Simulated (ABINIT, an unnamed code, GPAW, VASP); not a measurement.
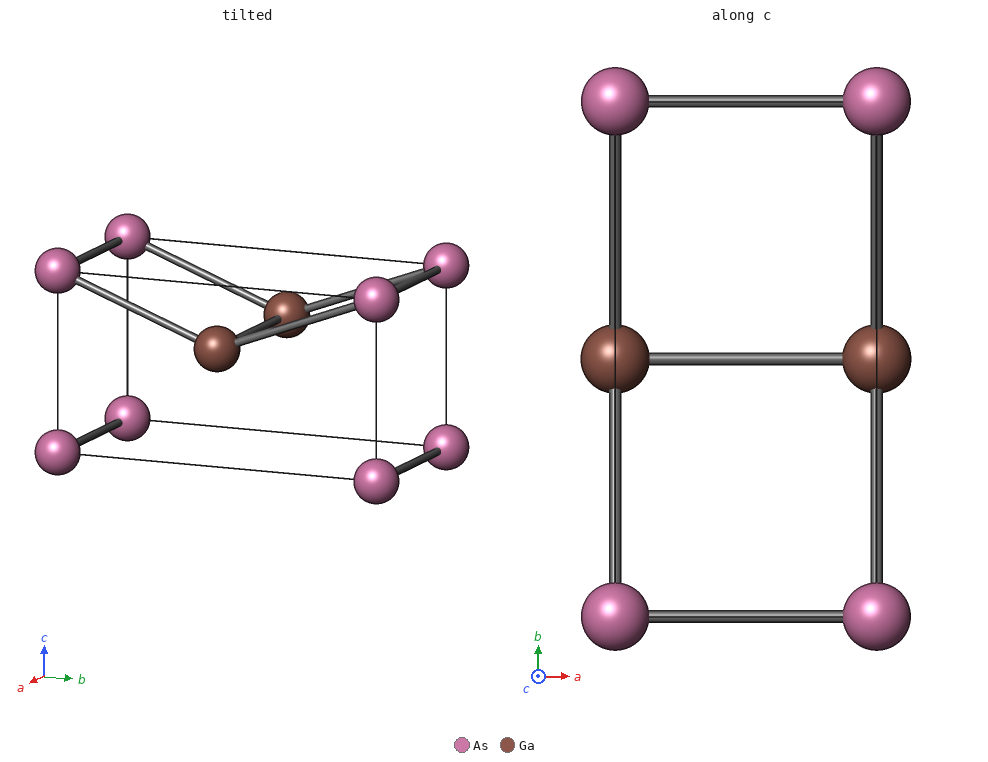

GaAs, space group Pmm2 (No. 25), a = 2.675 Å, b = 5.269 Å, c = 2.822 Å, α = 90.00°, β = 90.00°, γ = 90.00° (19.89 Å³/atom). This ball-and-stick model is shown slightly off an axis and along the c axis. Thin lines show the conventional unit cell, with boundary atoms drawn in all their periodic places. The cell is a structure listed in the Materials Project. Other forms of this composition are known.

The cell was scaled uniformly, at fixed shape and fractional positions, in four programs or potential sets. Alike in all runs: functional PBE; k mesh 10 × 5 × 9 on the run's cell of 2 atoms; occupations fermi-dirac, width 0.05 eV; no spin polarisation; no spin-orbit coupling.

Energies from VASP (PBE potentials, release 64 As, Ga_d):

| volume (Å³/atom) | E − E(lowest point) (meV/atom) |
| --- | --- |
| 18.697 | 16.24 |
| 19.095 | 7.11 |
| 19.493 | 1.83 |
| 19.890 | 0.00 |
| 20.288 | 1.27 |
| 20.686 | 5.33 |
| 21.084 | 11.89 |

Question: Fit a third-order Birch-Murnaghan equation of state to these points.

Answer: V0 = 19.92 Å³/atom, B0 = 62.0 GPa and B0′ = 4.4. V0 lies 0.1 % above the volume of the cell as given.

The same fit in all programs:

| program | V0 (Å³/atom) | B0 (GPa) | B0′ |
| --- | --- | --- | --- |
| VASP (PBE potentials, release 64 As, Ga_d) | 19.92 | 62.0 | 4.4 |
| ABINIT (JTH PAW PBE v2.0) | 19.89 | 61.8 | 4.2 |
| unnamed code (unnamed-code PAW soft_1) | 19.88 | 61.8 | 4.4 |
| GPAW (PAW data 1.2.1) | ? | ? | ? |

Question: What does GPAW (PAW data 1.2.1) give?

Answer: V0 = 19.91 Å³/atom, B0 = 63.5 GPa and B0′ = 4.5. The other rows span 19.88 to 19.92 Å³/atom and 61.8 to 62.0 GPa.

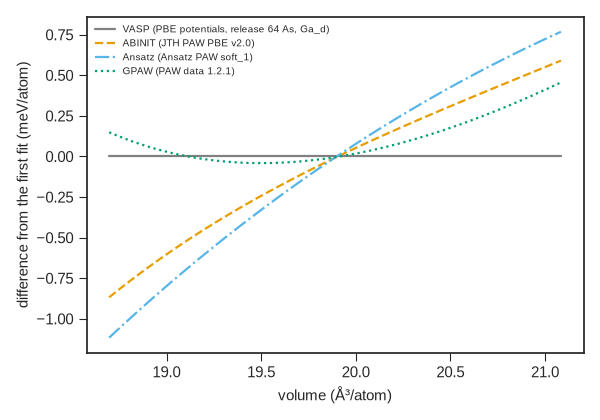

Each fitted curve, counted from its own minimum, less that of VASP (PBE potentials, release 64 As, Ga_d). With one functional throughout, the spread comes from potentials, basis sets and numerical settings; B0′ is uncertain by a few tenths over so narrow a range.

Caveat: the cell was scaled at fixed shape and fractional positions, which overstates the stiffness of a crystal with free parameters, most of all of layers and chains.

Cost of the runs:

|  | VASP | ABINIT | unnamed code | GPAW |
| --- | --- | --- | --- | --- |
| wall time | – | – | 36 s | – |
| run on | 1 core | 1 thread | 1 thread | 1 thread |
| processor | Intel Xeon 6975P-C (Granite Rapids) | AMD EPYC 7R43 (Zen 3) | Intel Xeon at 2.3 GHz | Intel Xeon Platinum 8581C (Emerald Rapids) |
| launch command | `mpirun -np 1 vasp_std > vasp.out` | `abinit run.abi > log 2>&1` | not recorded | `OMP_NUM_THREADS=1 python run.py` |

Time is that of a single run on a host shared with other jobs, which can slow it. Covers the whole scan over volumes. The unnamed code was a development build.
